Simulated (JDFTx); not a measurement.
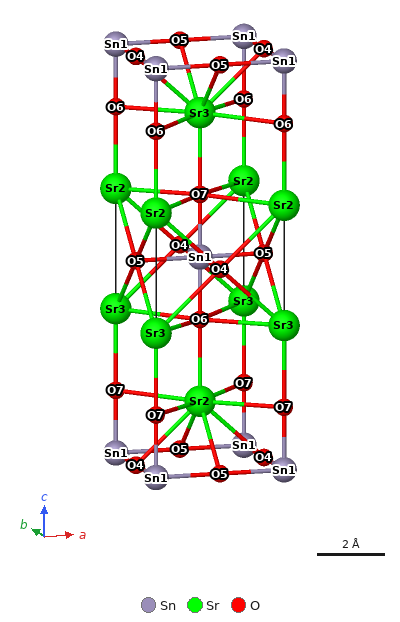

The starting structure (ball-and-stick view of the cell 2 times as large as that of the calculation, set on its symmetry axes, seen slightly off an axis; atoms are numbered from 1 in the order of the input).

Geometry relaxation of Sr2SnO4 (part 1 of 4)

System: Sr2SnO4 (I4/mmm, 7 atoms in the cell).
Method: Kohn-Sham DFT of a periodic cell, LDA, PseudoDojo-SR-LDA-0.4.1-standard, no spin polarisation (JDFTx 1.7.0 (patched build)).

The structure derives from an entry of the Crystallography Open Database.

### Input file
```
lattice \
   -2.0185000000     2.0185000000     2.0185000000 \
    2.0185000000    -2.0185000000     2.0185000000 \
    6.2650000000     6.2650000000    -6.2650000000
latt-scale 1.889726124626 1.889726124626 1.889726124626
coords-type Lattice
ion Sn     0.0000000000     0.0000000000     0.0000000000 1
ion Sr     0.6470000000     0.6470000000     0.0000000000 1
ion Sr     0.3530000000     0.3530000000     0.0000000000 1
ion O      0.5000000000     0.0000000000     0.5000000000 1
ion O      0.0000000000     0.5000000000     0.5000000000 1
ion O      0.8470000000     0.8470000000     0.0000000000 1
ion O      0.1530000000     0.1530000000     0.0000000000 1

ion-species pseudo/Sn.upf
ion-species pseudo/Sr.upf
ion-species pseudo/O.upf
elec-cutoff 42 336
elec-ex-corr lda-PW
kpoint-folding 4 4 4
elec-smearing Fermi 0.0018374661
elec-n-bands 38
electronic-SCF nIterations 100 energyDiffThreshold 1e-09
electronic-minimize nIterations 30 energyDiffThreshold 1e-7
forces-output-coords Cartesian
lattice-minimize nIterations 40 energyDiffThreshold 1e-6

dump-name run.$VAR
dump End Ecomponents EigStats BandEigs Kpoints Forces Stress
```

Run on 2 threads of Arm Neoverse V1, 24 GiB of memory available, shared host.

Launch command:
```bash
jdftx -c 2 -i Sr2SnO4.in -o Sr2SnO4.out
```

### Output
```
*************** JDFTx 1.7.0 (patched build) ***************

Input parsed successfully to the following command list (including defaults):
[... the input with its defaults ...]

---------- Setting up symmetries ----------

Non-trivial transmission matrix:
[   1   0   0  ]
[   0   1   0  ]
[   1   1   1  ]
with reduced lattice vectors:
[      0.000000      7.628824      3.814412  ]
[      7.628824     -0.000000      3.814412  ]
[      0.000000      0.000000    -11.839134  ]

Found 16 point-group symmetries of the bravais lattice
Found 16 space-group symmetries with basis
Applied RMS atom displacement 0 bohrs to make symmetries exact.

---------- Initializing the Grid ----------
R =
[     -3.81441      3.81441      3.81441  ]
[      3.81441     -3.81441      3.81441  ]
[      11.8391      11.8391     -11.8391  ]
unit cell volume = 689.025
G =
[ 6.58971e-18   0.823611   0.265357  ]
[   0.823611 6.58971e-18   0.265357  ]
[   0.823611   0.823611 -7.576e-18  ]
Minimum fftbox size, Smin = [  108  108  108  ]
Chosen fftbox size, S = [  108  108  108  ]

---------- Initializing tighter grid for wavefunction operations ----------
R =
[     -3.81441      3.81441      3.81441  ]
[      3.81441     -3.81441      3.81441  ]
[      11.8391      11.8391     -11.8391  ]
unit cell volume = 689.025
G =
[ 6.58971e-18   0.823611   0.265357  ]
[   0.823611 6.58971e-18   0.265357  ]
[   0.823611   0.823611 -7.576e-18  ]
Minimum fftbox size, Smin = [  76  76  76  ]
Chosen fftbox size, S = [  80  80  80  ]

---------- Exchange Correlation functional ----------
Initalized Slater LDA exchange.
Initalized Perdew-Wang LDA correlation.

---------- Setting up pseudopotentials ----------
Width of ionic core gaussian charges (only for fluid interactions / plotting) set to 0

Reading pseudopotential file 'pseudo/Sn.upf':
  'Sn' pseudopotential, 'SLA  PW   NOGX NOGC' functional
  Generated using ONCVPSP code by D. R. Hamann
  14 valence electrons, 3 orbitals, 6 projectors, 1001 radial grid points, with lMax = 2
    4D    l: 2   occupation: 10.0   eigenvalue: -0.951956
    5S    l: 0   occupation:  2.0   eigenvalue: -0.397282
    5P    l: 1   occupation:  2.0   eigenvalue: -0.142135
  Core radius for overlap checks: 2.33 bohrs.

Reading pseudopotential file 'pseudo/Sr.upf':
  'Sr' pseudopotential, 'SLA  PW   NOGX NOGC' functional
  Generated using ONCVPSP code by D. R. Hamann
  10 valence electrons, 3 orbitals, 6 projectors, 1001 radial grid points, with lMax = 2
    4S    l: 0   occupation:  2.0   eigenvalue: -1.503733
    4P    l: 1   occupation:  6.0   eigenvalue: -0.840087
    5S    l: 0   occupation:  2.0   eigenvalue: -0.133819
  Core radius for overlap checks: 1.50 bohrs.

Reading pseudopotential file 'pseudo/O.upf':
  'O' pseudopotential, 'SLA  PW   NOGX NOGC' functional
  Generated using ONCVPSP code by D. R. Hamann
  6 valence electrons, 2 orbitals, 5 projectors, 926 radial grid points, with lMax = 2
    2S    l: 0   occupation:  2.0   eigenvalue: -0.872925
    2P    l: 1   occupation:  4.0   eigenvalue: -0.338004
  Core radius for overlap checks: 1.39 bohrs.

Initialized 3 species with 7 total atoms.

Folded 1 k-points by 4x4x4 to 64 k-points.

---------- Setting up k-points, bands, fillings ----------
Reduced to 13 k-points under symmetry.
Computing the number of bands and number of electrons
Calculating initial fillings.
nElectrons:  58.000000   nBands: 38   nStates: 13

----- Setting up reduced wavefunction bases (one per k-point) -----
average nbasis = 8956.359 , ideal nbasis = 8957.836

---------- Setting up ewald sum ----------
Optimum gaussian width for ewald sums = 2.668064 bohr.
Real space sum over 1573 unit cells with max indices [  5  5  6  ]
Reciprocal space sum over 6859 terms with max indices [  9  9  9  ]

---------- Allocating electronic variables ----------
Initializing wave functions:  linear combination of atomic orbitals
Note: number of bands (38) exceeds available atomic orbitals (35)
Sn pseudo-atom occupations:   s ( 2 )  p ( 2 )  d ( 10 )
Sr pseudo-atom occupations:   s ( 2 2 )  p ( 6 )
O pseudo-atom occupations:   s ( 2 )  p ( 4 )
	FillingsUpdate:  mu: +0.652505558  nElectrons: 58.000000
LCAOMinimize: Iter:   0  F: -193.3187389893472528  |grad|_K:  1.002e-02  alpha:  1.000e+00
	FillingsUpdate:  mu: +0.503061904  nElectrons: 58.000000
LCAOMinimize: Iter:   1  F: -193.8620903759837404  |grad|_K:  2.327e-03  alpha:  4.153e-01  linmin: -2.414e-01  cgtest:  7.422e-01
LCAOMinimize: Encountered beta<0, resetting CG.
[... 12 lines of inner loops ...]
LCAOMinimize: Iter:   7  F: -193.8864737646223091  |grad|_K:  2.738e-07  alpha:  7.341e-01  linmin:  7.232e-05  cgtest:  2.640e-02
	FillingsUpdate:  mu: +0.464699526  nElectrons: 58.000000
LCAOMinimize: Iter:   8  F: -193.8864737651106509  |grad|_K:  1.340e-07  alpha:  6.940e-01  linmin: -5.358e-04  cgtest:  1.831e-03
LCAOMinimize: Converged (|Delta F|<1.000000e-06 for 2 iters).

--------- Lattice Minimization ---------

-------- Electronic minimization -----------
Will mix electronic density at each iteration.
	FillingsUpdate:  mu: +0.464699526  nElectrons: 58.000000
	FillingsUpdate:  mu: +0.436386704  nElectrons: 58.000000
SCF: Cycle:  0   F: -193.901810433316996   dF: -1.534e-02   |Residual|: 6.834e-01   |deigs|: 1.050e-01
	FillingsUpdate:  mu: +0.376900319  nElectrons: 58.000000
SCF: Cycle:  1   F: -194.391710933209708   dF: -4.899e-01   |Residual|: 1.493e-01   |deigs|: 6.022e-02
	FillingsUpdate:  mu: +0.381072748  nElectrons: 58.000000
SCF: Cycle:  2   F: -194.415454285845840   dF: -2.374e-02   |Residual|: 4.583e-02   |deigs|: 1.010e-02
	FillingsUpdate:  mu: +0.381750591  nElectrons: 58.000000
SCF: Cycle:  3   F: -194.416307777275591   dF: -8.535e-04   |Residual|: 1.937e-02   |deigs|: 3.242e-03
	FillingsUpdate:  mu: +0.382158058  nElectrons: 58.000000
SCF: Cycle:  4   F: -194.416456983646640   dF: -1.492e-04   |Residual|: 5.178e-03   |deigs|: 2.136e-03
	FillingsUpdate:  mu: +0.382186578  nElectrons: 58.000000
SCF: Cycle:  5   F: -194.416472544976699   dF: -1.556e-05   |Residual|: 2.988e-03   |deigs|: 7.312e-04
	FillingsUpdate:  mu: +0.382264231  nElectrons: 58.000000
SCF: Cycle:  6   F: -194.416479712187765   dF: -7.167e-06   |Residual|: 8.473e-04   |deigs|: 3.767e-04
	FillingsUpdate:  mu: +0.382307624  nElectrons: 58.000000
SCF: Cycle:  7   F: -194.416480722780193   dF: -1.011e-06   |Residual|: 2.105e-04   |deigs|: 2.595e-04
	FillingsUpdate:  mu: +0.382319398  nElectrons: 58.000000
SCF: Cycle:  8   F: -194.416480854741820   dF: -1.320e-07   |Residual|: 1.372e-04   |deigs|: 2.316e-04
	FillingsUpdate:  mu: +0.382314721  nElectrons: 58.000000
SCF: Cycle:  9   F: -194.416480911695288   dF: -5.695e-08   |Residual|: 5.134e-05   |deigs|: 2.149e-04
	FillingsUpdate:  mu: +0.382312579  nElectrons: 58.000000
SCF: Cycle: 10   F: -194.416480932101706   dF: -2.041e-08   |Residual|: 6.253e-05   |deigs|: 2.528e-04
	FillingsUpdate:  mu: +0.382314902  nElectrons: 58.000000
SCF: Cycle: 11   F: -194.416480944256222   dF: -1.215e-08   |Residual|: 7.220e-06   |deigs|: 2.353e-04
	FillingsUpdate:  mu: +0.382315000  nElectrons: 58.000000
SCF: Cycle: 12   F: -194.416480947159585   dF: -2.903e-09   |Residual|: 6.758e-06   |deigs|: 1.656e-04
	FillingsUpdate:  mu: +0.382314773  nElectrons: 58.000000
SCF: Cycle: 13   F: -194.416480948391666   dF: -1.232e-09   |Residual|: 1.542e-06   |deigs|: 1.455e-04
	FillingsUpdate:  mu: +0.382314761  nElectrons: 58.000000
SCF: Cycle: 14   F: -194.416480949078277   dF: -6.866e-10   |Residual|: 1.304e-06   |deigs|: 1.991e-04
	FillingsUpdate:  mu: +0.382314764  nElectrons: 58.000000
SCF: Cycle: 15   F: -194.416480949262819   dF: -1.845e-10   |Residual|: 1.197e-06   |deigs|: 1.412e-04
SCF: Converged (|Delta E|<1.000000e-09 for 2 iters).

Setting wave functions to eigenvectors of Hamiltonian
# Lattice vectors:
R =
[     -3.81441      3.81441      3.81441  ]
[      3.81441     -3.81441      3.81441  ]
[      11.8391      11.8391     -11.8391  ]
unit cell volume = 689.025

# Strain tensor in Cartesian coordinates:
[            0            0            0  ]
[            0            0            0  ]
[            0            0            0  ]

# Stress tensor in Cartesian coordinates [Eh/a0^3]:
[  3.39659e-05            0            0  ]
[            0  3.39659e-05            0  ]
[            0            0  -0.00028008  ]

# Ionic positions in lattice coordinates:
ion Sn   0.000000000000000   0.000000000000000   0.000000000000000 1
ion Sr   0.647000000000000   0.647000000000000   0.000000000000000 1
ion Sr   0.353000000000000   0.353000000000000   0.000000000000000 1
ion O   0.500000000000000   0.000000000000000   0.500000000000000 1
ion O   0.000000000000000   0.500000000000000   0.500000000000000 1
ion O   0.847000000000000   0.847000000000000   0.000000000000000 1
ion O   0.153000000000000   0.153000000000000   0.000000000000000 1

# Forces in Cartesian coordinates:
force Sn   0.000000000000000   0.000000000000000  -0.000000000000000 1
force Sr   0.000000000000002   0.000000000000001  -0.007685914256914 1
force Sr  -0.000000000000000  -0.000000000000001   0.007685914256914 1
force O  -0.000000000000000  -0.000000000000000  -0.000000000000000 1
force O  -0.000000000000000  -0.000000000000000  -0.000000000000000 1
force O   0.000000000000000  -0.000000000000002  -0.066405095584931 1
force O  -0.000000000000002   0.000000000000000   0.066405095584931 1

# Energy components:
   Eewald =     -141.8189910036353183
       EH =       54.0564361787386076
     Eloc =     -157.9683270988586798
      Enl =      -23.1176950300233095
      Exc =      -55.2438370264882010
 Exc_core =       19.0384113103237347
       KE =      110.6375217206803825
-------------------------------------
     Etot =     -194.4164809492628194
       TS =        0.0000000000000003
-------------------------------------
        F =     -194.4164809492628194

LatticeMinimize: Iter:   0  F: -194.416480949262819  |grad|_K:  9.710e-02

#--- Lowdin population analysis ---
# oxidation-state Sn +1.502
# oxidation-state Sr +1.718 +1.718
# oxidation-state O -1.008 -1.008 -1.113 -1.113

-------- Electronic minimization -----------
Will mix electronic density at each iteration.
	FillingsUpdate:  mu: +0.382314764  nElectrons: 58.000000
	FillingsUpdate:  mu: +0.382671298  nElectrons: 58.000000
SCF: Cycle:  0   F: -194.364218930518831   dF: -1.994e-01   |Residual|: 2.445e-01   |deigs|: 8.316e-03
	FillingsUpdate:  mu: +0.379152383  nElectrons: 58.000000
SCF: Cycle:  1   F: -194.406678068747397   dF: -4.246e-02   |Residual|: 1.036e-01   |deigs|: 1.041e-02
	FillingsUpdate:  mu: +0.379538852  nElectrons: 58.000000
SCF: Cycle:  2   F: -194.422934284427015   dF: -1.626e-02   |Residual|: 2.916e-02   |deigs|: 9.345e-03
	FillingsUpdate:  mu: +0.378585087  nElectrons: 58.000000
SCF: Cycle:  3   F: -194.423942218830121   dF: -1.008e-03   |Residual|: 1.307e-02   |deigs|: 1.761e-03
	FillingsUpdate:  mu: +0.378508014  nElectrons: 58.000000
SCF: Cycle:  4   F: -194.424222722600234   dF: -2.805e-04   |Residual|: 5.525e-03   |deigs|: 1.503e-03
	FillingsUpdate:  mu: +0.378560256  nElectrons: 58.000000
SCF: Cycle:  5   F: -194.424305169858144   dF: -8.245e-05   |Residual|: 2.407e-03   |deigs|: 6.008e-04
	FillingsUpdate:  mu: +0.378543039  nElectrons: 58.000000
SCF: Cycle:  6   F: -194.424313301072914   dF: -8.131e-06   |Residual|: 1.241e-03   |deigs|: 2.346e-04
	FillingsUpdate:  mu: +0.378516117  nElectrons: 58.000000
SCF: Cycle:  7   F: -194.424315210769095   dF: -1.910e-06   |Residual|: 2.770e-04   |deigs|: 7.228e-05
	FillingsUpdate:  mu: +0.378501120  nElectrons: 58.000000
SCF: Cycle:  8   F: -194.424315452527964   dF: -2.418e-07   |Residual|: 1.891e-04   |deigs|: 4.195e-05
	FillingsUpdate:  mu: +0.378505130  nElectrons: 58.000000
SCF: Cycle:  9   F: -194.424315591252537   dF: -1.387e-07   |Residual|: 4.539e-05   |deigs|: 4.032e-05
	FillingsUpdate:  mu: +0.378505570  nElectrons: 58.000000
SCF: Cycle: 10   F: -194.424315618757305   dF: -2.750e-08   |Residual|: 4.046e-05   |deigs|: 2.736e-05
	FillingsUpdate:  mu: +0.378503456  nElectrons: 58.000000
SCF: Cycle: 11   F: -194.424315636484863   dF: -1.773e-08   |Residual|: 3.230e-05   |deigs|: 3.457e-05
	FillingsUpdate:  mu: +0.378503898  nElectrons: 58.000000
SCF: Cycle: 12   F: -194.424315641154806   dF: -4.670e-09   |Residual|: 5.115e-06   |deigs|: 2.793e-05
	FillingsUpdate:  mu: +0.378503854  nElectrons: 58.000000
SCF: Cycle: 13   F: -194.424315642849990   dF: -1.695e-09   |Residual|: 3.201e-06   |deigs|: 3.002e-05
	FillingsUpdate:  mu: +0.378503812  nElectrons: 58.000000
SCF: Cycle: 14   F: -194.424315643584094   dF: -7.341e-10   |Residual|: 2.189e-06   |deigs|: 2.919e-05
	FillingsUpdate:  mu: +0.378503779  nElectrons: 58.000000
SCF: Cycle: 15   F: -194.424315643881357   dF: -2.973e-10   |Residual|: 2.767e-06   |deigs|: 2.647e-05
SCF: Converged (|Delta E|<1.000000e-09 for 2 iters).

Setting wave functions to eigenvectors of Hamiltonian
# Lattice vectors:
R =
[     -3.81327      3.81327      3.81327  ]
[      3.81327     -3.81327      3.81327  ]
[      11.8684      11.8684     -11.8684  ]
unit cell volume = 690.315

# Strain tensor in Cartesian coordinates:
[      -0.0003            0            0  ]
[            0      -0.0003            0  ]
[            0            0   0.00247378  ]

# Stress tensor in Cartesian coordinates [Eh/a0^3]:
[  5.25267e-05            0            0  ]
[            0  5.25267e-05            0  ]
[            0            0 -0.000120431  ]

# Ionic positions in lattice coordinates:
ion Sn   0.000000000000000   0.000000000000000   0.000000000000000 1
ion Sr   0.646675402181188   0.646675402181188  -0.000000000000000 1
ion Sr   0.353324597818812   0.353324597818812  -0.000000000000000 1
ion O   0.500000000000000   0.000000000000000   0.500000000000000 1
ion O   0.000000000000000   0.500000000000000   0.500000000000000 1
ion O   0.844195525676666   0.844195525676666  -0.000000000000000 1
ion O   0.155804474323334   0.155804474323334  -0.000000000000000 1

# Forces in Cartesian coordinates:
force Sn  -0.000000000000000  -0.000000000000000  -0.000000000000000 1
force Sr   0.000000000000001   0.000000000000002  -0.004818059274519 1
force Sr   0.000000000000000   0.000000000000002   0.004818059274520 1
force O  -0.000000000000000  -0.000000000000000   0.000000000000000 1
force O  -0.000000000000000  -0.000000000000000  -0.000000000000000 1
force O   0.000000000000002   0.000000000000002  -0.045193448645094 1
force O   0.000000000000002   0.000000000000000   0.045193448645094 1

# Energy components:
   Eewald =     -142.4374464331737613
       EH =       53.3279363089749765
     Eloc =     -156.5829004079210449
      Enl =      -23.0950653749954924
      Exc =      -55.2196173495438245
 Exc_core =       19.0384112512959334
       KE =      110.5443663614818206
-------------------------------------
     Etot =     -194.4243156438813571
       TS =        0.0000000000000003
-------------------------------------
        F =     -194.4243156438813571

LatticeMinimize: Iter:   1  F: -194.424315643881357  |grad|_K:  6.522e-02  alpha:  1.000e+00  linmin: -5.700e-01

#--- Lowdin population analysis ---
# oxidation-state Sn +1.488
# oxidation-state Sr +1.719 +1.719
# oxidation-state O -1.004 -1.004 -1.113 -1.113

-------- Electronic minimization -----------
Will mix electronic density at each iteration.
	FillingsUpdate:  mu: +0.378503779  nElectrons: 58.000000
	FillingsUpdate:  mu: +0.385673183  nElectrons: 58.000000
SCF: Cycle:  0   F: -194.291849173001253   dF: -4.461e-01   |Residual|: 3.671e-01   |deigs|: 1.843e-02
	FillingsUpdate:  mu: +0.381566311  nElectrons: 58.000000
SCF: Cycle:  1   F: -194.389572764252449   dF: -9.772e-02   |Residual|: 1.578e-01   |deigs|: 1.470e-02
	FillingsUpdate:  mu: +0.379902173  nElectrons: 58.000000
SCF: Cycle:  2   F: -194.427607433244361   dF: -3.803e-02   |Residual|: 4.767e-02   |deigs|: 1.407e-02
	FillingsUpdate:  mu: +0.377770442  nElectrons: 58.000000
SCF: Cycle:  3   F: -194.430116690304203   dF: -2.509e-03   |Residual|: 2.100e-02   |deigs|: 2.695e-03
	FillingsUpdate:  mu: +0.376925860  nElectrons: 58.000000
SCF: Cycle:  4   F: -194.430753966108341   dF: -6.373e-04   |Residual|: 1.037e-02   |deigs|: 2.516e-03
	FillingsUpdate:  mu: +0.377050618  nElectrons: 58.000000
SCF: Cycle:  5   F: -194.431014063361516   dF: -2.601e-04   |Residual|: 3.821e-03   |deigs|: 1.005e-03
	FillingsUpdate:  mu: +0.377153170  nElectrons: 58.000000
SCF: Cycle:  6   F: -194.431033057927834   dF: -1.899e-05   |Residual|: 2.126e-03   |deigs|: 3.984e-04
	FillingsUpdate:  mu: +0.376977437  nElectrons: 58.000000
SCF: Cycle:  7   F: -194.431037736220446   dF: -4.678e-06   |Residual|: 4.115e-04   |deigs|: 1.320e-04
	FillingsUpdate:  mu: +0.376914399  nElectrons: 58.000000
SCF: Cycle:  8   F: -194.431038128198651   dF: -3.920e-07   |Residual|: 3.232e-04   |deigs|: 3.448e-05
	FillingsUpdate:  mu: +0.376951425  nElectrons: 58.000000
SCF: Cycle:  9   F: -194.431038364897347   dF: -2.367e-07   |Residual|: 1.101e-04   |deigs|: 2.360e-05
	FillingsUpdate:  mu: +0.376967199  nElectrons: 58.000000
SCF: Cycle: 10   F: -194.431038426163013   dF: -6.127e-08   |Residual|: 4.281e-05   |deigs|: 1.863e-05
	FillingsUpdate:  mu: +0.376961706  nElectrons: 58.000000
SCF: Cycle: 11   F: -194.431038451267057   dF: -2.510e-08   |Residual|: 2.308e-05   |deigs|: 1.533e-05
	FillingsUpdate:  mu: +0.376959090  nElectrons: 58.000000
SCF: Cycle: 12   F: -194.431038460396422   dF: -9.129e-09   |Residual|: 1.308e-05   |deigs|: 1.343e-05
	FillingsUpdate:  mu: +0.376958362  nElectrons: 58.000000
SCF: Cycle: 13   F: -194.431038464695746   dF: -4.299e-09   |Residual|: 1.269e-05   |deigs|: 1.332e-05
	FillingsUpdate:  mu: +0.376959157  nElectrons: 58.000000
SCF: Cycle: 14   F: -194.431038464107360   dF: +5.884e-10   |Residual|: 3.450e-05   |deigs|: 1.701e-05
	FillingsUpdate:  mu: +0.376957274  nElectrons: 58.000000
SCF: Cycle: 15   F: -194.431038466900446   dF: -2.793e-09   |Residual|: 4.022e-06   |deigs|: 2.319e-05
	FillingsUpdate:  mu: +0.376957615  nElectrons: 58.000000
SCF: Cycle: 16   F: -194.431038467013934   dF: -1.135e-10   |Residual|: 1.050e-06   |deigs|: 8.889e-06
	FillingsUpdate:  mu: +0.376957430  nElectrons: 58.000000
SCF: Cycle: 17   F: -194.431038467044431   dF: -3.050e-11   |Residual|: 1.175e-06   |deigs|: 2.489e-05
SCF: Converged (|Delta E|<1.000000e-09 for 2 iters).
```

Cost: the LDA cell relaxation behind this (7 atoms in its input) took 39 min (wall time) on 2 threads of Arm Neoverse V1. The machine was shared with other jobs, which can slow a run.
